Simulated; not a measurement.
System: MoSe₂, space group P6_3/mmc (No. 194).

The given structure:
```yaml
crystal:
  lattice:
    - [-3.27620, 0.00000, 0.00000]
    - [-1.63810, -2.83727, 0.00000]
    - [0.00000, 0.00000, 12.73177]
  atoms:
    - { symbol: Mo, position: [0.33333, 0.33333, 0.25000] }
    - { symbol: Mo, position: [0.66667, 0.66667, 0.75000] }
    - { symbol: Se, position: [0.33333, 0.33333, 0.61848] }
    - { symbol: Se, position: [0.66667, 0.66667, 0.11848] }
    - { symbol: Se, position: [0.33333, 0.33333, 0.88152] }
    - { symbol: Se, position: [0.66667, 0.66667, 0.38152] }
```

Calculation: rigid opening of a crystal across a plane by lengthening cell vector c along the normal, one cut a cell, unrelaxed, by plane-wave density functional theory with PAW datasets, free energies less that of the undisturbed cell; scalar-relativistic. Level: PBE with D3(BJ), no spin polarisation.

```json
{"setting": "wave cutoff", "value": "420 eV"}
{"setting": "k mesh", "value": "9×9×2"}
{"setting": "occupations", "value": "Gaussian"}
{"setting": "smearing width", "value": "0.05 eV"}
{"setting": "k shift", "value": "(0, 0, 0) (mesh steps)"}
{"setting": "start", "value": "relaxed"}
{"setting": "height of the cut", "value": "0 (fraction of cell vector c)"}
```

What does the calculation give for the separation energy and traction against opening? The opening takes the values −0.30, −0.15, 0.00, 0.25, 0.50, 0.75, 1.00, 1.50, 2.00, 3.00, 4.50, 6.00 Å.

The energy rises on both sides of the starting structure, which is therefore the lowest of these points. The separation energy is 67.9 mJ/m² at opening −0.30 Å and 559.3 mJ/m² at 6.00 Å; the lowest computed point is at opening 0.00 Å (0.0 mJ/m²). The traction goes from −5.28 GPa at opening −0.30 Å to 0.11 GPa at 6.00 Å, not monotonically, with a high of 2.52 GPa at 0.75 Å. The greatest sampled traction is 2.52 GPa.

```csv
opening (Å),separation energy (mJ/m²),traction (GPa)
-0.30,67.9,-5.28
-0.15,14.5,-2.07
0.00,0.0,-0.01
0.25,25.4,1.79
0.50,79.9,2.44
0.75,142.6,2.52
1.00,203.9,2.35
1.50,308.0,1.80
2.00,384.3,1.28
3.00,475.3,0.62
4.50,534.6,0.24
6.00,559.3,0.11
```

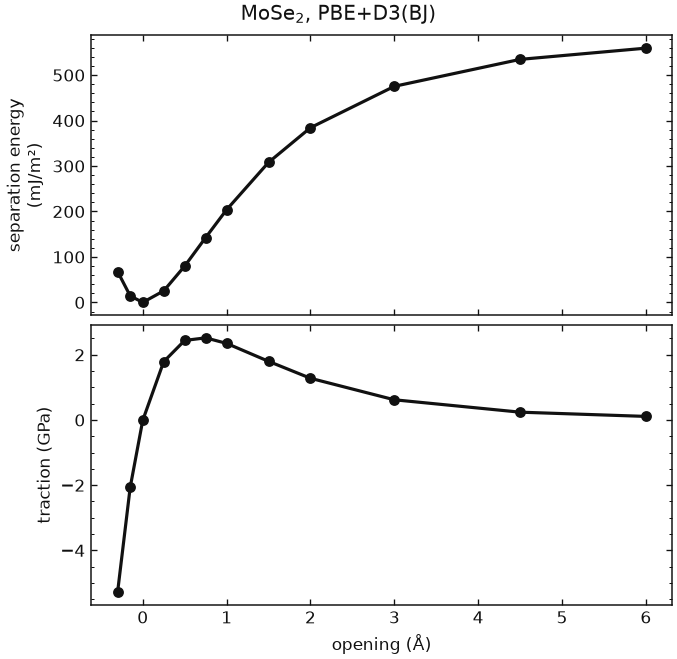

Keep in mind: odd k mesh can miss points on the zone edge.

Cost: 12 of the runs behind this (PBE+D3(BJ) single point; inputs of 6 atoms) took 2.1 to 4.2 s of wall time each (median 2.5 s), on 2 threads of Intel Xeon 6975P-C (Granite Rapids). Launch command: `dft run input.yaml --threads 2 --pin off --max-ram 5120MiB --backend cpu --events-out ev --progress --plain --runs-dir out`. The hosts were shared, and the program was a development build.
